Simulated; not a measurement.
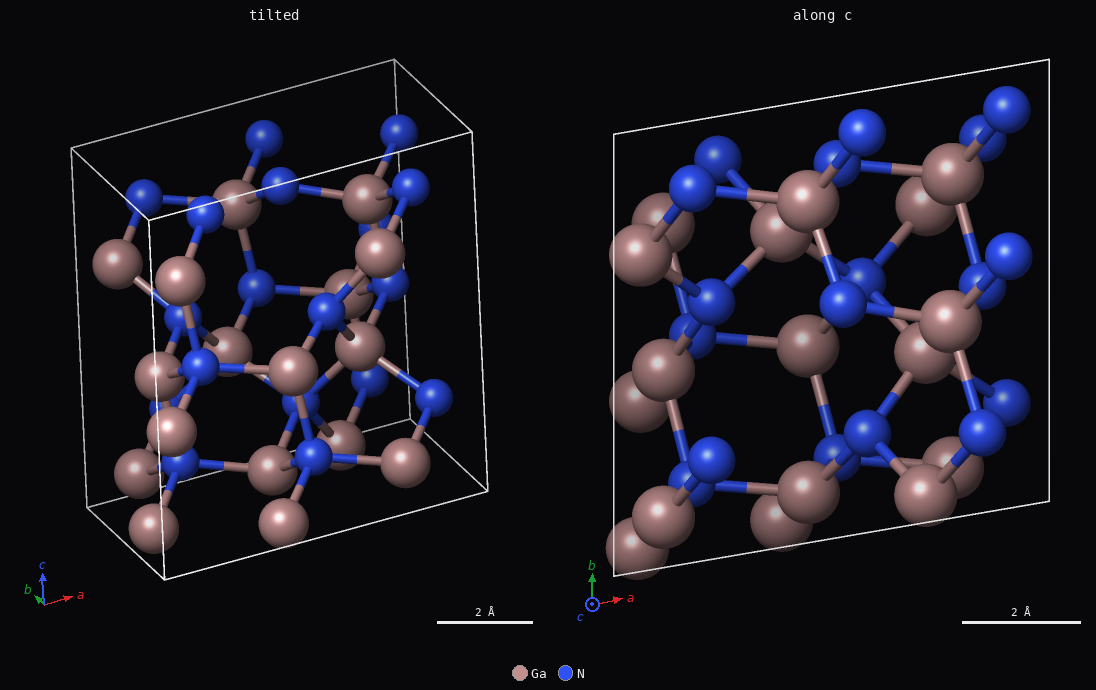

The crystal in a ball-and-stick representation, seen slightly off an axis and along the c axis. The simulation cell is outlined; an atom on or near a face, edge or corner is repeated at each equivalent position.

The composition is Ga17N18.

> What surrounds each Ga atom?

Four N in a distorted tetrahedral arrangement at about 1.9 to 2.0 Å.

> Describe the bonded network.

The bonds build a three-dimensional framework.

The starting point was a structure listed in the Materials Project, repeated into a supercell with a point defect put in. The atoms were relaxed in a fixed cell with the program, DFT PBE, scalar-relativistic, plane waves, PAW.

Cost: the PBE relaxation behind this (35 atoms in its input) took 2.1 min (wall time) on 8 threads of Arm Neoverse V1, with a peak memory of 3.1 GiB. The host was shared, and the program was a development build.
